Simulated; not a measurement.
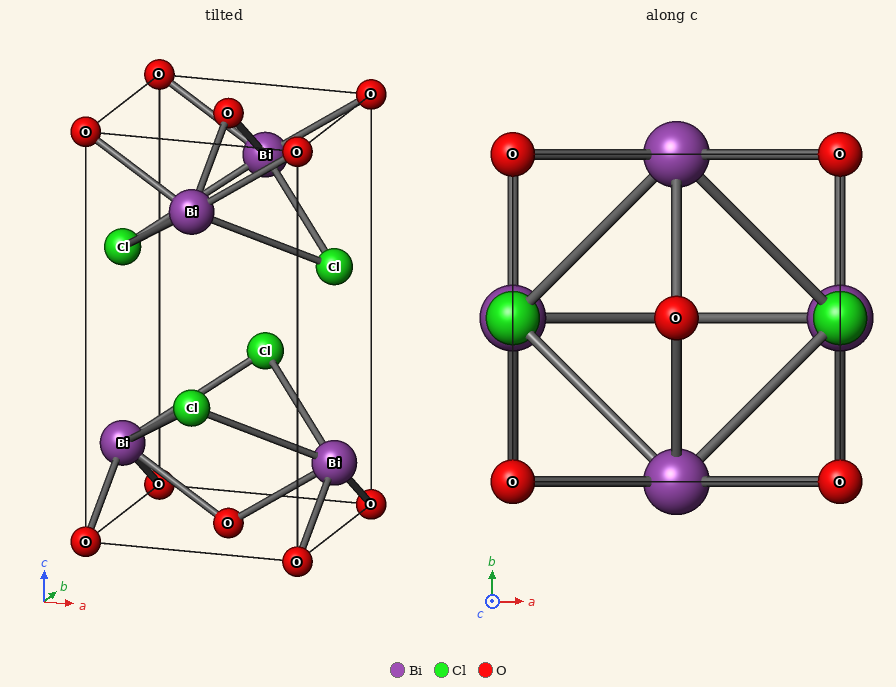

Crystal structure, ball-and-stick style, seen slightly off an axis and along the c axis. The simulation cell is drawn as a box.

Input file:
```yaml
crystal:
  lattice:
    - [3.8795966913, 0.0, 0.0]
    - [0.0, 3.8795966913, 0.0]
    - [0.0, 0.0, 7.3690376269]
  atoms:
    - { symbol: Bi, position: [0.0, 0.5, 0.1712233762] }
    - { symbol: Bi, position: [0.5, 0.0, 0.8287766238] }
    - { symbol: Cl, position: [0.0, 0.5, 0.6497150031] }
    - { symbol: Cl, position: [0.5, 0.0, 0.3502849969] }
    - { symbol: O, position: [0.0, 0.0, 0.0] }
    - { symbol: O, position: [0.5, 0.5, 0.0] }
basis:
  ecutwfc: 420
kpoints:
  mp_grid: { grid: [6, 6, 4] }
  band_path:
    path:
      - [[0.0, 0.0, 0.0], [0.0, 0.5, 0.0], [0.5, 0.5, 0.0], [0.0, 0.0, 0.0], [0.0, 0.0, 0.5], [0.0, 0.5, 0.5], [0.5, 0.5, 0.5], [0.0, 0.0, 0.5]]
      - [[0.0, 0.5, 0.0], [0.0, 0.5, 0.5]]
      - [[0.5, 0.5, 0.0], [0.5, 0.5, 0.5]]
    npoints: 14
hamiltonian:
  xc: pbesol
scf:
  occupations: { method: gaussian, width: 0.02 }
  n_extra_bands: 15
output:
  forces: true
  stress: true
  eigenvalues: true
  populations: true
  dos: { projected: true, de: 0.02, nscf_kmesh: { grid: [9, 9, 6] } }
  bader: true
  write_density: true
  write_potential: true
  elf: true
  volumetric_format: npy
```
Run as:
```sh
dft run input.yaml --threads 1 --pin off --max-ram 2560MiB --backend cpu --events-out ev --progress --plain --runs-dir out
```

The numbers come from DFT PBEsol, scalar-relativistic, plane waves, PAW, using a cutoff energy of 420 eV, k-grid 6×6×4, Gaussian smearing of 0.02 eV, no spin polarisation.

### Predict the gap.

A semiconductor at this level, with a gap of 2.52 eV, indirect; the smallest direct gap is 2.92 eV.

### How far is the cell from zero pressure?

The computed pressure is 0.0 GPa, close to zero.

The initial geometry was a structure as deposited in the Crystallography Open Database. Earlier steps of the study, as a rule a relaxation of our own, may have changed the cell and positions, so they can lie some per cent off the listed ones. It was run through an electronic-structure code as a DFT input.

The PBEsol single point behind this (6 atoms in its input) took 55 s (wall time) on one thread of Arm Neoverse V2, with a peak memory of 0.55 GiB. The host was shared with other jobs. The program was a development build.
